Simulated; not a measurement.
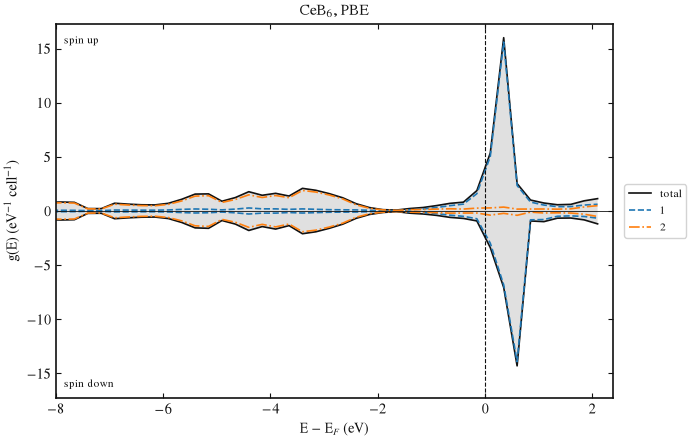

Density of states. Energies are counted from the Fermi level. The partial curves are projected on Löwdin-orthogonalised atomic shells. Spin-down states are drawn negative.

Structure: CeB6, space group Pm-3m, 7 atoms in the cell; a = 4.09 Å, b = 4.09 Å, c = 4.09 Å, α = 90.00°, β = 90.00°, γ = 90.00°.

Level of theory: DFT with PBE, PAW plane waves, spin-polarised, 6×6×6 k mesh, Methfessel-Paxton smearing of 0.016 eV.

Assign each number in the legend. The candidates: B, Ce.

Answer. 1 is Ce; 2 is B.

What is the density of states at the Fermi level?

Answer. It is a metal. The density of states at the Fermi level isn't well fixed here: it changes fast, and within 0.3 eV it runs from 2 to 20 per eV and cell.

The run may have settled in a state above the lowest, so this need not be the ground state.

The run behind this (7 atoms in its input) needed 62 s of wall time on one thread (processor not recorded). The program was a development build.
